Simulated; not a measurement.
**A Fermi-surface study of CaPd (space group Pm-3m, No. 221)**

Input

```yaml
crystal:
  lattice:
    - [3.50568548, 0.0, 0.0]
    - [0.0, 3.50568548, 0.0]
    - [0.0, 0.0, 3.50568548]
  atoms:
    - { symbol: Ca, position: [0.0, 0.0, 0.0] }
    - { symbol: Pd, position: [0.5, 0.5, 0.5] }
basis:
  ecutwfc: 500
kpoints:
  mp_grid: { grid: [12, 12, 12] }
hamiltonian:
  xc: r2scan
scf:
  occupations: { method: gaussian, width: 0.05 }
output:
  forces: true
  eigenvalues: true
  eigenstates:
    nscf_kmesh: { grid: [34, 34, 34] }
    top_band: c6
    de_dk: true
    localisation: true
  stress: true
checkpoint:
  write: ck
  compress: false
  write_wavefunctions: false
  write_every: 100000
```

Launched as:

```sh
dft run input.yaml --threads 1 --pin off --max-ram 3072MiB --backend cpu --events-out ev --progress --plain --runs-dir out
```

Computed with an electronic-structure code, DFT r2SCAN, scalar-relativistic, plane waves, PAW; levels and slopes on a dense k mesh at the converged density. No spin polarisation. Mesh 34×34×34, interpolated with the band slopes. Unrelaxed database geometry. The cell comes from a database of computed structures, not from a measurement.

### 1. The sheets

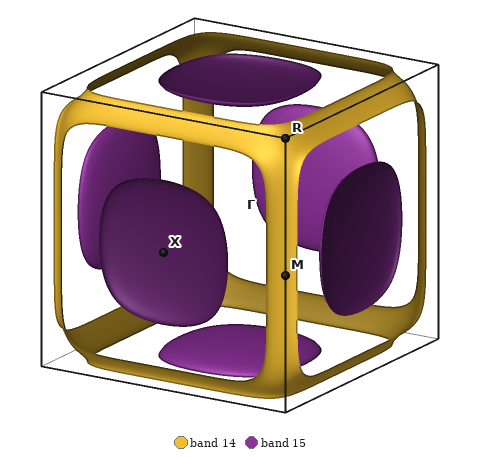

The figure shows the computed Fermi surface of this crystal. Each colour is one band. The brighter face of a sheet looks towards empty states.

> Summarise the topology of this Fermi surface.

Two bands cross the Fermi level; this is a three-dimensional metal.

Band 14: an open hole network that joins neighbouring zones in all directions (5.3 % of the zone).
Band 15: three electron pockets centred at X (each 1.8 % of the zone).
A pocket cut by a face of the zone is counted once with the part on the opposite face.

> How large are the density of states and the plasma frequency?

The density of states at the Fermi level is 0.65 states/eV per primitive cell. The intraband plasma frequency is 4.6 eV in all directions.

### 2. Weight on the atoms

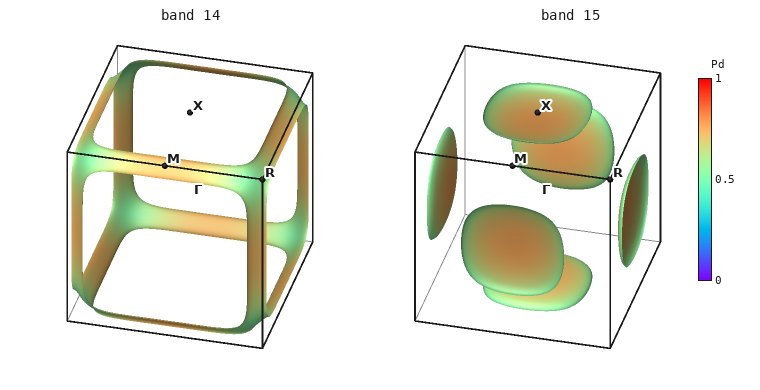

Fermi surface of this crystal, coloured by the weight of the states on Pd (Voronoi cells).

> On which elements do the states at the Fermi level lie?

Band 14: Pd (67 %) and Ca (33 %). Band 15: Pd (66 %) and Ca (34 %).

### 3. Speeds

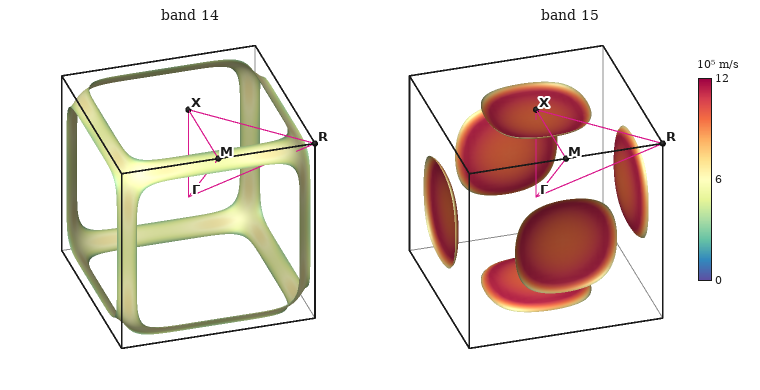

Fermi surface of this crystal, coloured by the Fermi speed.

> Give the range and mean of the Fermi speed for each band.

Band 14: 3.8 to 6.5 × 10⁵ m/s over most of the sheet, 5.2 × 10⁵ m/s on average over states. Band 15: 6.4 to 11 × 10⁵ m/s over most of the sheet, 9.8 × 10⁵ m/s on average over states.

> Which of these bands adds most to the density of states at the Fermi level?

Band 14, with 0.40 of 0.65 states/eV per cell.

### 4. Cuts and bands

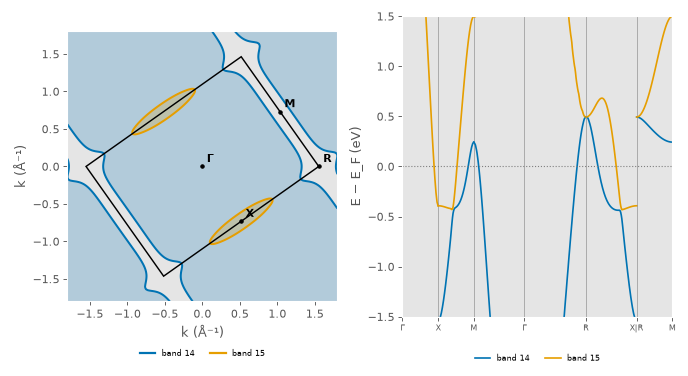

This crystal: cut through the Fermi surface in the plane through Γ, R and M, filled states shaded, and the bands that cross the Fermi level.

> For each band, read its level at the labelled points (eV from the Fermi level).

```tsv
band	Γ	R	M	X
band 14	below	+0.49	+0.24	below
band 15	above	+0.49	+1.50	−0.39
```

Negative values are filled states; "above" and "below" lie outside the plotted window.

Spin-orbit coupling is left out; with Pd it can split, shift or remove sheets. Necks and pockets thinner than about two mesh steps aren't resolved, so separate pockets may in truth be joined.

The run (self-consistency and the dense mesh) took 72 s on 1 thread of Arm Neoverse V2, with other jobs on the host, peak memory 0.85 GiB.
